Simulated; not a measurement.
**NiSe: density, localisation and related maps**

Input

```
crystal:
  lattice:
    - [3.6613, 0.0, 0.0]
    - [-1.83065, 3.1707788109, 0.0]
    - [0.0, 0.0, 5.3562]
  atoms:
    - { symbol: Se, position: [0.6666666667, 0.3333333333, 0.75] }
    - { symbol: Se, position: [0.3333333333, 0.6666666667, 0.25] }
    - { symbol: Ni, position: [0.0, 0.0, 0.5], spin: 1.0 }
    - { symbol: Ni, position: [0.0, 0.0, 0.0], spin: 1.0 }
hamiltonian:
  xc: r2scan
  pseudopotentials: { kind: paw }
magnetization:
  spin_polarized: true
kpoints:
  mp_grid: { grid: [8, 8, 5] }
scf:
  occupations: { method: fermi_dirac, width: 0.05 }
  n_extra_bands: 10
output:
  forces: true
  stress: true
  eigenvalues: true
  dos: { projected: false, de: 0.05, nscf_kmesh: { grid: [12, 12, 8] } }
  write_density: true
  write_potential: true
  elf: true
  volumetric_format: npy
```

Launched as:

```sh
dft run input.yaml --threads 2 --pin off --max-ram 5120MiB --backend cpu --events-out ev --progress --plain --runs-dir out
```

Below, planes, directions and counts refer to the cell of the magnetic structure (a = 3.66 Å, b = 3.66 Å, c = 5.36 Å, α = 90.00°, β = 90.00°, γ = 120.00°).

Space group P6₃/mmc; computed pressure about 4 GPa in this cell; the program warned that a starting moment wasn't kept; spin-polarised.

The calculation used an electronic-structure code, Kohn-Sham DFT of a periodic cell, r2SCAN, built-in PAW.

Core electrons are frozen (PAW), and the valence fields are smoothed inside the atomic spheres.

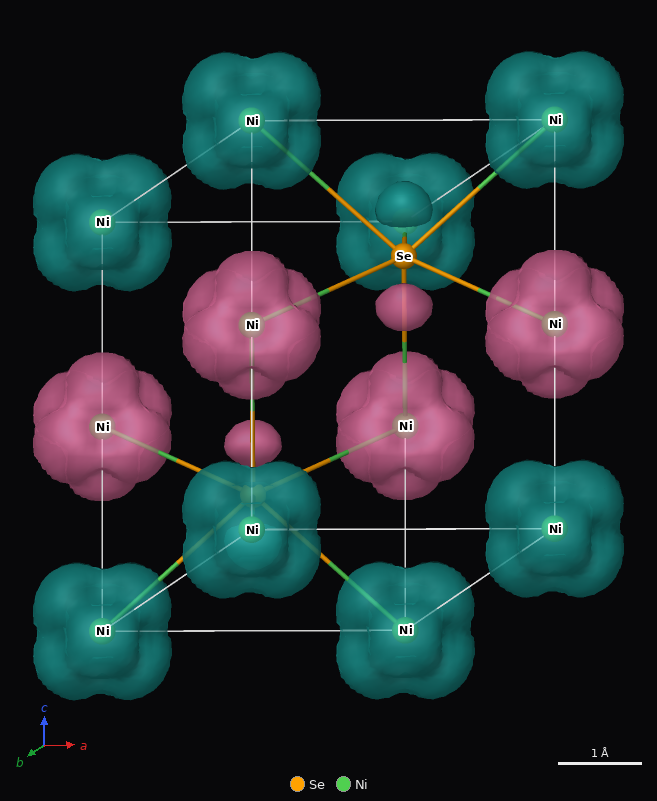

Figure 1. Isosurfaces of the spin density at +0.04 (teal) and −0.04 e/Å³ (pink), seen at an oblique angle. Sticks mark near contacts.

### Which atoms carry the moments, and with what signs?

The spin density sits on Ni: +1.1 μB and −1.1 μB in one cell of 4 atoms: antiferromagnetic in this solution, which needn't be the ground state, with every nearest magnetic neighbour opposed. The cell of the calculation (4 atoms) carries 0.0 μB of net spin moment.

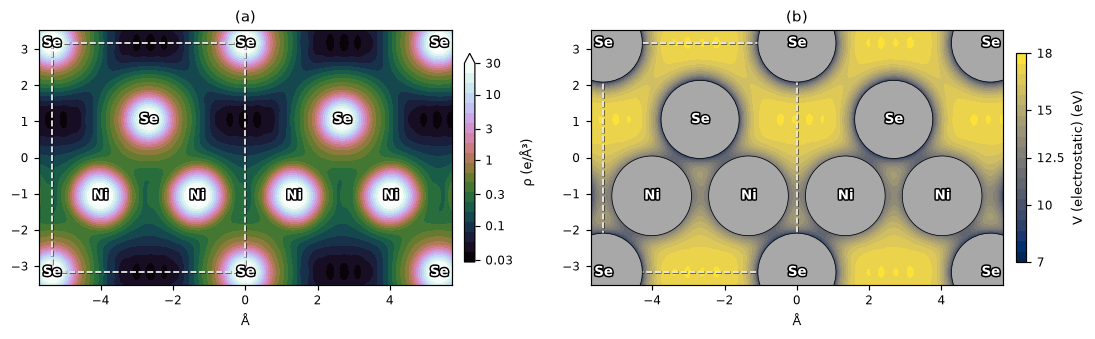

Figure 2. (a) valence electron density; (b) electrostatic potential (local pseudopotential plus Hartree) felt by an electron on the (110) plane of the cell of the magnetic structure. Grey discs cover the atomic cores in the potential map.

### Describe what can be read from this map.

Atoms in the plane: Se and Ni.
Ni–Se (2.50 Å): ρ is about 0.41 e/Å³ halfway.
Between the atoms the lowest density in this plane is 0.03 e/Å³.
Outside the cores the potential energy rises away from the atoms and is highest about 2.1 Å from the nearest atoms; its zero is arbitrary.

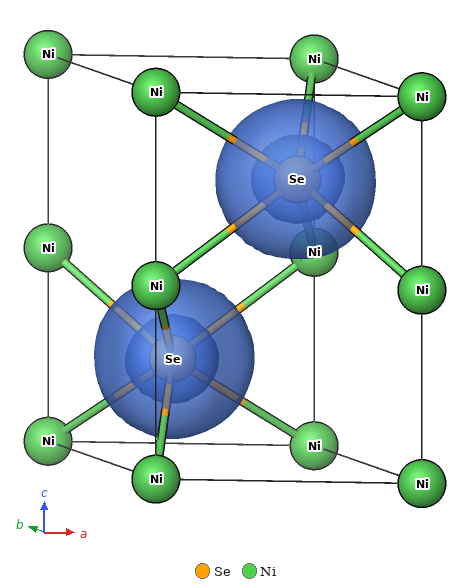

Figure 3. Isosurface of the ELF at 0.7 (blue), seen slightly off an axis. Core shells and regions of very low density are left out. Sticks mark near contacts.

### Identify the bonds, lone pairs and shells in this picture.

At this value the surface marks out two regions wrapped around Se (the valence shell of each), counted in one cell of 4 atoms. Regions shared between cells count once. Along the contacts the grid gives the following. Ni–Se (2.50 Å): the ELF is about 0.50 at the midpoint.

The run behind this (4 atoms in its input) took 2.4 min (wall time) on 2 threads of Arm Neoverse V1, with a peak memory of 1.1 GiB. The host was shared with other jobs. The program was a development build.
